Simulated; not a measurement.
**Geometry relaxation of Ge**

The run: geometry relaxation of Ge (defect cell, 7 atoms in the cell). Method and program: DFT PBE, scalar-relativistic, plane waves, PAW, no spin polarisation.

The structure derives from an entry of the Crystallography Open Database.

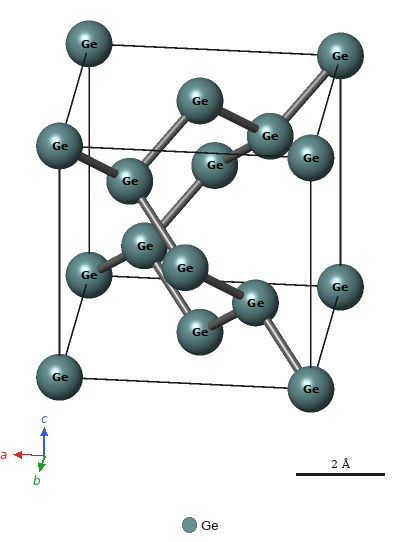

Figure 1. The structure as given in the input (ball-and-stick view of the cell of the calculation, seen at an oblique angle). Near neighbours in the crystal (not all of them lie inside the picture): Ge has 4 Ge at 2.49 Å; Ge has 3 Ge at 2.49 Å.

Summary:

| quantity | value |
| --- | --- |
| outcome | converged |
| electrons treated | 98 |
| free energy | −30062.7025 eV |
| Fermi energy | 6.207 eV |
| gap on the k-point mesh | none (metallic) |
| final volume | 191.21 Å³ |
| largest force (length of the vector) at the end | 0.001 eV/Å |
| hardware | 2 threads of AMD EPYC (Zen 3), 189 GiB of memory available, shared host |
| wall time | 46 s (CPU time 74 s) |
| peak memory | 0.49 GiB |

Input file:
```yaml
crystal:
  lattice:
    - [0.0, 5.761072865, 0.0]
    - [-5.761072865, 0.0, 0.0]
    - [0.0, 0.0, 5.761072865]
  atoms:
    - { symbol: Ge, position: [0.5, 0.0, 0.5] }
    - { symbol: Ge, position: [0.0, 1.0, 0.0] }
    - { symbol: Ge, position: [0.5, 0.5, 0.0] }
    - { symbol: Ge, position: [0.25, 0.75, 0.25] }
    - { symbol: Ge, position: [0.75, 0.25, 0.25] }
    - { symbol: Ge, position: [0.25, 0.25, 0.75] }
    - { symbol: Ge, position: [0.75, 0.75, 0.75] }
basis:
  ecutwfc: 420
  xc_grid: 2
kpoints:
  mp_grid: { grid: [5, 5, 5], shift: [0.0, 0.0, 0.0] }
hamiltonian:
  xc: pbe
scf:
  occupations: { method: gaussian, width: 0.1 }
output:
  forces: true
  stress: false
  eigenvalues: true
  write_density: true
  write_potential: true
  elf: true
  volumetric_format: npy
relax:
  adjacent_minimum: "off"
  f_tol: 0.025
  max_steps: 45
```

Launch command:
```bash
dft run input.yaml --threads 2 --pin off --max-ram 5120MiB --backend cpu --events-out ev --progress --plain --runs-dir out
```

The program's output:
```
Engine: dft, x86_64-unknown-linux-gnu
Pseudopotentials: kind: paw
Pseudopotential: Ge, paw, valence charge 14, recommended cutoff 420 eV (normal), Ge.paw
Functional definition: PBE
  parameter kappa = 0.804
  parameter beta = 0.06672455060314922
  exchange = pbe_x(kappa = kappa, mu = beta*pi^2/3)
  correlation = pbe_c(beta = beta)
Crystal: 7 atoms, lattice volume = 191.210 Å³
Basis set: ecut = 420 eV, 3743 PW (Γ), exchange–correlation on 80×80×80 points (8 copies of the dense FFT grid, shifted against one another)
Bands: 59, of which v1, the nominal top of the filled ones, is band 49 counted from 1 (48 counted from 0)
Symmetry: 24 space group operations
Space group: P-43m (ITA 215), of the structure as read, at distance tolerance 5.8e-5 Å
k-points: 10 of 125 (time reversal used)
Non-local potential: Ge, projectors of the file, l = 0: 2, l = 1: 2, l = 2: 3, l = 3: 1
PAW form: soft (Blöchl's): semilocal exchange-correlation on the pseudo side does not see the compensation charge
PAW one-centre angular grid: Ge, 590 points (default); XC on 64 Gauss nodes
Initial density: superposition of atomic densities (neutral atoms: chi_scale 0, normalization atom), corrected by the library's trained network
Initial wavefunctions: pseudopotential atomic-orbital guess
Functional: x = pbe(κ = 0.804, μ = 0.2195149727645171), c = pbe(β = 0.06672455060314922)
SCF iter   1: F=—  HF=-30062.665471 eV  |F-HF|=—  |Δ(HF+E_count)|=         —  Δρ=1.95e-3  dr2=1.19e-2  ethr=1.77e-3  ⟨swp⟩=6.2  Hψ=2101  notcnv=0  defer=1
preconditioner: auto → LDOS  [insulator: Δε(μ)=0.132 eV  Ē_g=21.899 eV  σ=0.100 eV  W_gap=0.63  n_scr=56 (ndim 8)  ℏωp=26.6 eV  f_vac=0.073  D(μ)=2.54/eV (n_scr^D=18)  ε∞_Penn≈2.5  β→1.0]
SCF iter   2: F=—  HF=-30062.661408 eV  |F-HF|=—  |Δ(HF+E_count)|=   4.06e-3  Δρ=8.59e-4  dr2=2.58e-3  ethr=1.21e-5  ⟨swp⟩=2.5  Hψ=1054  notcnv=0  defer=2
SCF iter   3: F=—  HF=-30062.660682 eV  |F-HF|=—  |Δ(HF+E_count)|=   7.26e-4  Δρ=3.37e-4  dr2=2.06e-4  ethr=2.63e-6  ⟨swp⟩=2.0  Hψ=1047  notcnv=0  defer=2
SCF iter   4: F=—  HF=-30062.660629 eV  |F-HF|=—  |Δ(HF+E_count)|=   5.35e-5  Δρ=1.05e-4  dr2=2.83e-5  ethr=2.11e-7  ⟨swp⟩=2.0  Hψ=1047  notcnv=0  defer=2
iter 5 did not close the SCF: its close was put off for the readings that it lacked (scf_convergence_deferred on its scf_iter line)
SCF iter   5: F=-30062.660626 eV  HF=-30062.660628 eV  |F-HF|=1.48e-6  |Δ(HF+E_count)|=   7.52e-7  Δρ=3.68e-5  dr2=4.15e-6  ethr=2.89e-8  ⟨swp⟩=2.0  Hψ=1047  notcnv=0  defer=2
SCF iter   6: F=-30062.660628 eV  HF=-30062.660628 eV  |F-HF|=1.22e-7  |Δ(HF+E_count)|=   1.60e-7  Δρ=9.24e-6  dr2=1.30e-7  ethr=4.23e-9  ⟨swp⟩=11.0  Hψ=4124  notcnv=0
SCF 1 converged in 6 iterations: F = -30062.660628 eV  dr2 = 1.30e-7
  greatest PAW one-centre occupation: 0.998 electrons in one spin orbital (limit 2), on the Ge atom at site 3 (counted from 0), in its partial waves of l = 2
relax step   1: F+E_penalty+E_count = -30062.66062820 eV  Δ(F+E_penalty+E_count) = +0.000e0 eV  max|allowed force component| = 1.896e-1 eV/Å  Δτ_max = 0.0000 Å  (6 SCF iters, dr2 threshold 1.56e-5 eV, accepted)
Initial density: handed on by an earlier stage of this run
Initial wavefunctions: those handed on with the density
iter 1 solved again at ethr=1.05e-5 eV; its pass at ethr=3.10e-3 eV (dr2=1.03e-2 eV) is discarded
SCF iter   1: F=—  HF=-30062.695957 eV  |F-HF|=—  |Δ(HF+E_count)|=         —  Δρ=3.36e-3  dr2=1.02e-2  ethr=1.05e-5  ⟨swp⟩=2.0  Hψ=1826  notcnv=0  defer=34
preconditioner: auto → LDOS  [metal: Δε(μ)=0.095 eV  Ē_g=21.839 eV  σ=0.100 eV  W_gap=0.48  n_scr=56 (ndim 8)  ℏωp=26.6 eV  f_vac=0.055  D(μ)=2.49/eV (n_scr^D=6)  β→1.0]
SCF iter   2: F=—  HF=-30062.695317 eV  |F-HF|=—  |Δ(HF+E_count)|=   6.39e-4  Δρ=3.76e-4  dr2=2.46e-4  ethr=1.04e-5  ⟨swp⟩=2.1  Hψ=711  notcnv=0  defer=34
SCF iter   3: F=—  HF=-30062.695450 eV  |F-HF|=—  |Δ(HF+E_count)|=   1.33e-4  Δρ=1.54e-4  dr2=7.08e-5  ethr=2.51e-7  ⟨swp⟩=2.0  Hψ=1045  notcnv=0  defer=34
SCF iter   4: F=—  HF=-30062.695435 eV  |F-HF|=—  |Δ(HF+E_count)|=   1.53e-5  Δρ=3.33e-5  dr2=2.91e-6  ethr=7.23e-8  ⟨swp⟩=2.1  Hψ=992  notcnv=0  defer=34
SCF iter   5: F=-30062.695436 eV  HF=-30062.695436 eV  |F-HF|=2.71e-7  |Δ(HF+E_count)|=   1.14e-6  Δρ=9.85e-6  dr2=2.03e-7  ethr=2.29e-9  ⟨swp⟩=14.0  Hψ=4227  notcnv=0
SCF 2 converged in 5 iterations: F = -30062.695436 eV  dr2 = 2.03e-7
  greatest PAW one-centre occupation: 0.998 electrons in one spin orbital (limit 2), on the Ge atom at site 4 (counted from 0), in its partial waves of l = 2
relax step   2: F+E_penalty+E_count = -30062.69543585 eV  Δ(F+E_penalty+E_count) = -3.481e-2 eV  max|allowed force component| = 7.678e-2 eV/Å  Δτ_max = 0.0897 Å  (5 SCF iters, dr2 threshold 2.25e-6 eV, accepted)
SCF iter   1: F=—  HF=-30062.702386 eV  |F-HF|=—  |Δ(HF+E_count)|=         —  Δρ=1.01e-3  dr2=9.04e-4  ethr=8.98e-6  ⟨swp⟩=3.4  Hψ=1453  notcnv=0  defer=37
preconditioner: auto → LDOS  [insulator: Δε(μ)=0.108 eV  Ē_g=21.869 eV  σ=0.100 eV  W_gap=0.53  n_scr=56 (ndim 8)  ℏωp=26.6 eV  f_vac=0.057  D(μ)=2.44/eV (n_scr^D=6)  ε∞_Penn≈2.5  β→1.0]
SCF iter   2: F=—  HF=-30062.702306 eV  |F-HF|=—  |Δ(HF+E_count)|=   8.03e-5  Δρ=1.09e-4  dr2=1.53e-5  ethr=9.23e-7  ⟨swp⟩=3.0  Hψ=1169  notcnv=0  defer=37
SCF iter   3: F=—  HF=-30062.702457 eV  |F-HF|=—  |Δ(HF+E_count)|=   1.50e-4  Δρ=4.69e-5  dr2=4.36e-6  ethr=1.57e-8  ⟨swp⟩=2.0  Hψ=1045  notcnv=0  defer=37
SCF iter   4: F=—  HF=-30062.702454 eV  |F-HF|=—  |Δ(HF+E_count)|=   2.36e-6  Δρ=1.60e-5  dr2=3.35e-7  ethr=4.45e-9  ⟨swp⟩=2.0  Hψ=1042  notcnv=0  defer=37
SCF iter   5: F=-30062.702454 eV  HF=-30062.702454 eV  |F-HF|=1.09e-8  |Δ(HF+E_count)|=   7.33e-8  Δρ=3.75e-6  dr2=4.51e-8  ethr=1.02e-10  ⟨swp⟩=13.0  Hψ=4119  notcnv=0
SCF 3 converged in 5 iterations: F = -30062.702454 eV  dr2 = 4.51e-8
  greatest PAW one-centre occupation: 0.998 electrons in one spin orbital (limit 2), on the Ge atom at site 6 (counted from 0), in its partial waves of l = 2
relax step   3: F+E_penalty+E_count = -30062.70245420 eV  Δ(F+E_penalty+E_count) = -7.018e-3 eV  max|allowed force component| = 4.293e-4 eV/Å  Δτ_max = 0.0264 Å  (5 SCF iters, accepted)
```

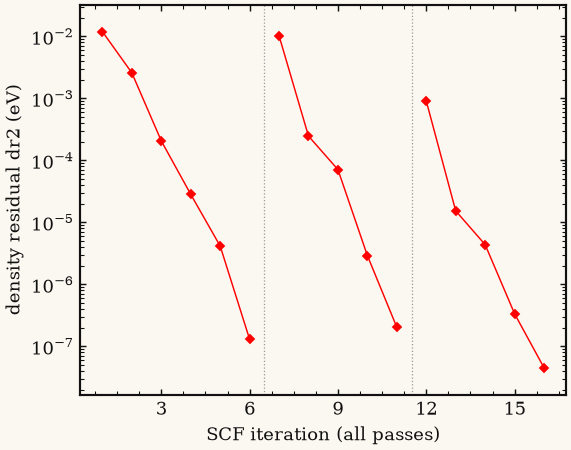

Figure 2. Convergence of the self-consistent field: density residual dr2 against the SCF iteration. The dotted lines part the SCF passes of the relaxation: geometry steps, rejected trials and re-solves on a re-selected basis. The passes take 6, 5 and 5 iterations.

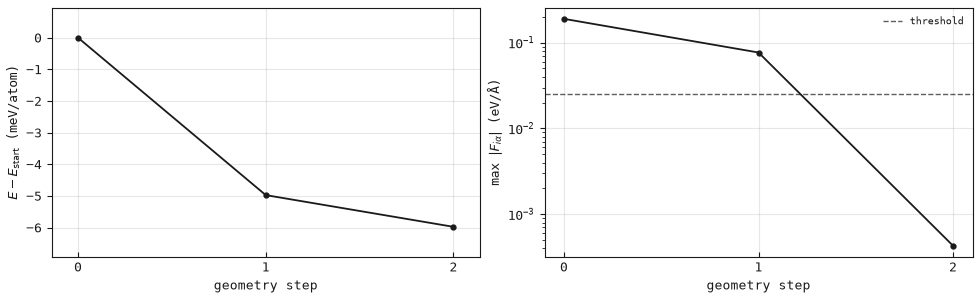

Figure 3. Progress of the relaxation, step by step (the first geometry is step 0 here and step 1 in the log).

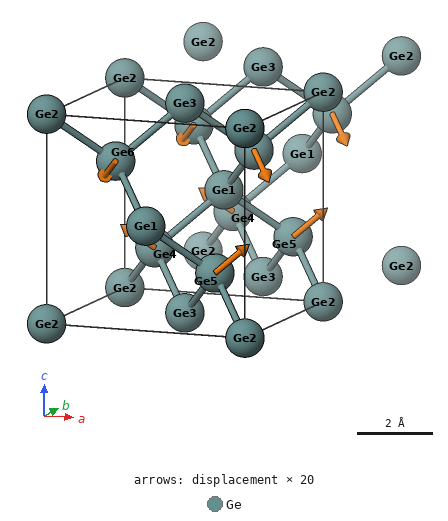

Figure 4. The starting structure with the displacements as orange arrows, magnified 20 times (ball-and-stick view of the cell of the calculation, repeated 1 × 2 × 1, seen slightly off an axis). After 2 geometry steps the energy has fallen by 6.0 meV per atom. The largest force component goes from 0.19 to 0.00043 eV/Å. The largest moves, 0.063 Å, are those of Ge4, Ge5, Ge6 and Ge7. The lattice vectors keep their values. Among the contacts that change: Ge1–Ge4 2.495 → 2.516 Å. Among the angles that change: Ge4–Ge2–Ge6 109.5° → 112.2°. (Atoms are counted from 1 in the order of the input.)

```
SCF converged after 5 iterations
Free energy (F): -30062.702454 eV
Harris-Foulkes:  -30062.702454 eV  (|F-HF|=1.09e-8)
Internal energy: -30062.690263 eV  (E = F + TS)
E sigma→0 (E₀):  -30062.696359 eV
Entropy (-TS):   -0.012191 eV (-1.742 meV/atom)
Fermi energy:    6.207087 eV
--- Per-component energies (eV) ---
  E_band       = -1251.286059
  E_kinetic    = 767.324441
  E_local      = -18478.008538  (includes V_loc(G=0)·N_el)
  E_nonlocal   = 2918.173999
  E_hartree    = 8077.549801
  E_xc         = -522.915959
  E_vxc        = -443.562545  (∫ρ·V_xc dr)
  E_paw        = -14128.006995  (= ΣΔE_a)
  E_vpaw       = -2170.314513  (= ΣTr[D̂ρ^β])
  E_aug_tail   = 0.002464  (compensation charges beyond the density's cutoff)
  E_ewald      = -8696.809476
  E_smearing   = -0.012191  (= −TS)
  E_closure    = 0.000000  (closes the sum)
  Σ components = -30062.702454   (vs F -30062.702454, Δ=0.00e0)
--- Forces (eV/Å), atoms counted from 1 ---
  atom   1  Ge    -0.00000000    -0.00000000     0.00000000
  atom   2  Ge    -0.00000000    -0.00000000    -0.00000000
  atom   3  Ge    -0.00000000    -0.00000000     0.00000000
  atom   4  Ge     0.00042932    -0.00042932     0.00042932
  atom   5  Ge    -0.00042932     0.00042932     0.00042932
  atom   6  Ge    -0.00042932    -0.00042932    -0.00042932
  atom   7  Ge     0.00042932     0.00042932    -0.00042932
  max |Σ_I F_I| component: 2.27e-16 eV/Å
--- Band table (eV; the first three rows and the last of 10) ---
  k-point 0: bands = ["-18.4646", "-18.4646", "-18.4646", "-18.4637", "-18.4637", "-18.4637", "-18.4362", "-18.4360", "-18.4360", "-18.4360", "-18.4143", "-18.4143", "-18.3989", "-18.3989", "-18.3817", "-18.3817", "-18.3817", "-18.3662", "-18.3662", "-18.3662", "-18.2749", "-18.2475", "-18.2475", "-18.2378", "-18.2378", "-18.2378", "-18.2136", "-18.2069", "-18.2069", "-18.2001", "-18.2001", "-18.2001", "-18.1671", "-18.1671", "-18.1671", "-5.4653", "-2.2259", "-2.2259", "-1.9490", "-1.9490", "-1.9490", "2.5197", "3.5836", "3.5836", "3.5836", "4.7368", "4.7368", "4.7368", "6.8234", "7.2041", "7.2041", "7.2041", "7.4620", "7.4620", "8.1853", "8.1853", "8.1853", "10.3254", "10.3254"]
  k-point 1: bands = ["-18.4671", "-18.4671", "-18.4663", "-18.4662", "-18.4638", "-18.4638", "-18.4417", "-18.4335", "-18.4335", "-18.4311", "-18.4126", "-18.4108", "-18.4032", "-18.3962", "-18.3807", "-18.3807", "-18.3731", "-18.3691", "-18.3653", "-18.3653", "-18.2720", "-18.2607", "-18.2494", "-18.2421", "-18.2421", "-18.2318", "-18.2137", "-18.2104", "-18.2092", "-18.1969", "-18.1969", "-18.1940", "-18.1678", "-18.1678", "-18.1656", "-5.3285", "-3.1787", "-2.1995", "-1.9265", "-1.9265", "-0.9309", "2.4909", "3.2959", "3.4872", "3.4872", "4.2900", "4.6266", "4.6266", "6.3500", "6.9800", "6.9800", "7.4336", "8.1432", "8.1851", "8.3447", "8.7089", "8.7089", "9.9858", "10.9575"]
  k-point 2: bands = ["-18.4705", "-18.4705", "-18.4689", "-18.4688", "-18.4641", "-18.4641", "-18.4488", "-18.4303", "-18.4303", "-18.4236", "-18.4096", "-18.4094", "-18.4049", "-18.3915", "-18.3791", "-18.3791", "-18.3745", "-18.3636", "-18.3636", "-18.3626", "-18.2713", "-18.2650", "-18.2550", "-18.2484", "-18.2484", "-18.2394", "-18.2126", "-18.2111", "-18.2058", "-18.1923", "-18.1923", "-18.1906", "-18.1690", "-18.1690", "-18.1635", "-4.9607", "-4.0396", "-2.1552", "-1.8891", "-1.8891", "0.0319", "2.1340", "2.9209", "3.2787", "3.2787", "4.1327", "4.6465", "4.6465", "5.5453", "6.4724", "6.4724", "7.7527", "8.2482", "9.5783", "9.8406", "9.8691", "10.2892", "10.2892", "11.9718"]
  k-point 9: bands = ["-18.4679", "-18.4679", "-18.4661", "-18.4651", "-18.4651", "-18.4580", "-18.4404", "-18.4404", "-18.4390", "-18.4104", "-18.4067", "-18.4067", "-18.3934", "-18.3934", "-18.3867", "-18.3835", "-18.3826", "-18.3826", "-18.3767", "-18.3767", "-18.2533", "-18.2533", "-18.2530", "-18.2527", "-18.2198", "-18.2198", "-18.2170", "-18.2113", "-18.2113", "-18.2038", "-18.1887", "-18.1887", "-18.1780", "-18.1759", "-18.1759", "-4.1126", "-3.8014", "-3.8014", "-2.2742", "-0.4958", "-0.4958", "-0.1206", "2.9218", "4.3335", "4.3335", "4.9100", "5.1809", "5.1809", "6.1296", "6.8784", "6.8784", "7.5406", "8.0483", "8.0483", "10.0852", "10.0852", "10.6292", "10.6292", "10.6492"]
--- Relaxed structure (3 steps of the walk, 3 accepted, 0 SCFs on fresh bases) ---
  F+E_penalty+E_count = -30062.70245420 eV   max|allowed force component| = 4.293e-4 eV/Å
  atoms:
    - { symbol: Ge, position: [0.5, -8.603176707963994e-20, 0.5] }
    - { symbol: Ge, position: [-3.8714295185838174e-19, 1.0, -3.8714295185838183e-19] }
    - { symbol: Ge, position: [0.5, 0.5, -3.8714295185838126e-19] }
    - { symbol: Ge, position: [0.24365473959713363, 0.7436547395971336, 0.25634526040286637] }
    - { symbol: Ge, position: [0.7563452604028664, 0.25634526040286637, 0.25634526040286637] }
    - { symbol: Ge, position: [0.24365473959713363, 0.25634526040286637, 0.7436547395971336] }
    - { symbol: Ge, position: [0.7563452604028664, 0.7436547395971336, 0.7436547395971336] }
```

Trajectory as extended XYZ (Å, eV, eV/Å), 3 frames, from step=1 to step=3:
```
7
Lattice="0.0000 5.7611 0.0000 -5.7611 0.0000 0.0000 0.0000 0.0000 5.7611" Properties=species:S:1:pos:R:3:forces:R:3 step=1 energy=-30062.66063
Ge    0.0000    2.8805    2.8805    0.0000   0.0000   0.0000
Ge   -5.7611    0.0000    0.0000    0.0000   0.0000   0.0000
Ge   -2.8805    2.8805    0.0000    0.0000   0.0000   0.0000
Ge   -4.3208    1.4403    1.4403    0.1896  -0.1896   0.1896
Ge   -1.4403    4.3208    1.4403   -0.1896   0.1896   0.1896
Ge   -1.4403    1.4403    4.3208   -0.1896  -0.1896  -0.1896
Ge   -4.3208    4.3208    4.3208    0.1896   0.1896  -0.1896
7
Lattice="0.0000 5.7611 0.0000 -5.7611 0.0000 0.0000 0.0000 0.0000 5.7611" Properties=species:S:1:pos:R:3:forces:R:3 step=2 energy=-30062.69544
Ge    0.0000    2.8805    2.8805    0.0000   0.0000   0.0000
Ge   -5.7611    0.0000    0.0000    0.0000   0.0000   0.0000
Ge   -2.8805    2.8805    0.0000    0.0000   0.0000   0.0000
Ge   -4.2690    1.3885    1.4921   -0.0768   0.0768  -0.0768
Ge   -1.4921    4.3726    1.4921    0.0768  -0.0768  -0.0768
Ge   -1.4921    1.3885    4.2690    0.0768   0.0768   0.0768
Ge   -4.2690    4.3726    4.2690   -0.0768  -0.0768   0.0768
7
Lattice="0.0000 5.7611 0.0000 -5.7611 0.0000 0.0000 0.0000 0.0000 5.7611" Properties=species:S:1:pos:R:3:forces:R:3 step=3 energy=-30062.70245
Ge    0.0000    2.8805    2.8805    0.0000   0.0000   0.0000
Ge   -5.7611    0.0000    0.0000    0.0000   0.0000   0.0000
Ge   -2.8805    2.8805    0.0000    0.0000   0.0000   0.0000
Ge   -4.2842    1.4037    1.4768    0.0004  -0.0004   0.0004
Ge   -1.4768    4.3574    1.4768   -0.0004   0.0004   0.0004
Ge   -1.4768    1.4037    4.2842   -0.0004  -0.0004  -0.0004
Ge   -4.2842    4.3574    4.2842    0.0004   0.0004  -0.0004
```

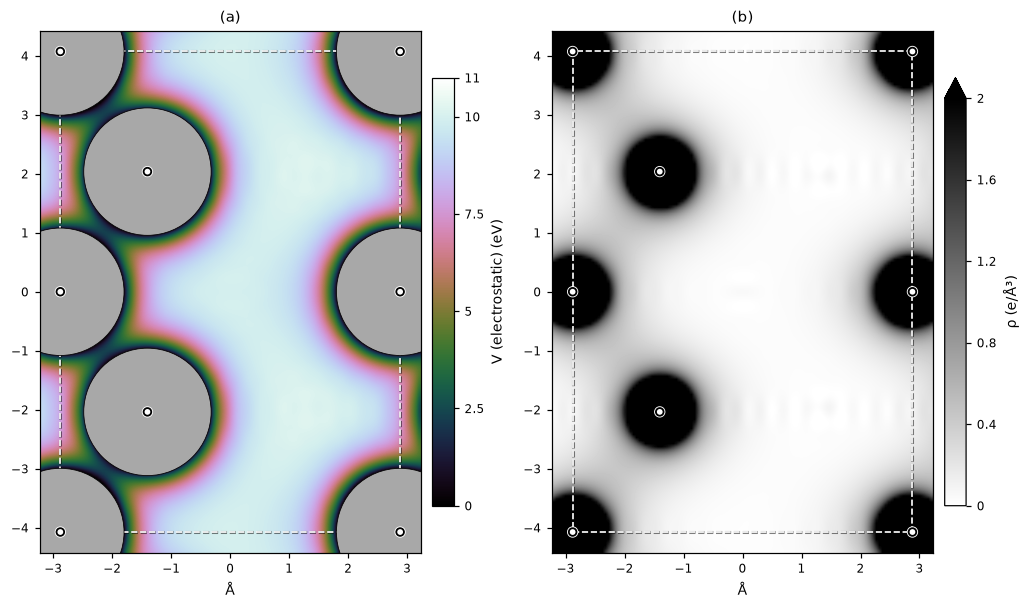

Figure 5. (a) electrostatic potential (local pseudopotential plus Hartree) felt by an electron; (b) valence charge density (pseudo) on the (101) plane of the calculation cell. Circles mark the nuclei in the plane (Ge). Grey discs, where drawn, cover atomic cores. Atoms in the plane: Ge. Ge–Ge (2.52 Å): ρ is about 0.44 e/Å³ halfway. The density dies away to nearly zero in the voids. Outside the cores the potential energy rises away from the atoms and is highest about 2.4 Å from the nearest atoms; outside the discs it spans about 10 eV, and its zero is arbitrary. In a PAW calculation such maps are meaningful between the atoms, not at the nuclei.
